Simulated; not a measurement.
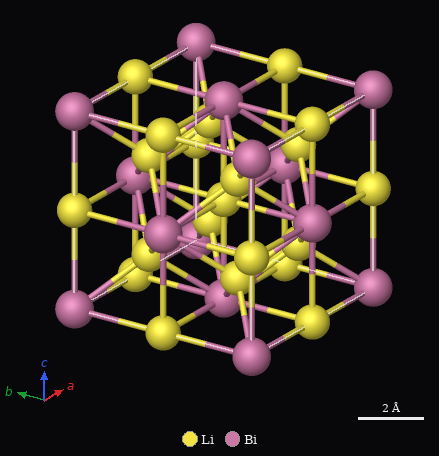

Ball-and-stick representation of a periodic structure, projected from a general direction. The wireframe shows the conventional unit cell.

The structure is one of Li₃Bi. It takes space group Fm-3m (No. 225) on a face-centred cubic lattice. Prototype: D0₃ (BiF₃ or Fe₃Al type). The cell has 16 atoms, namely 12 Li, 4 Bi. Bi is coordinated by 14 Li at about 2.9 to 3.4 Å. The bonds build a three-dimensional framework.

It goes back to a structure listed in the Materials Project. Earlier steps of the study may have refined or changed the cell and positions. A calculation with the program used it as input.

The run behind this (4 atoms in its input) took 22 s of wall time on 2 threads of Arm Neoverse V1, with a peak memory of 0.53 GiB. The host was shared, so the time is rough. The program was a development build.
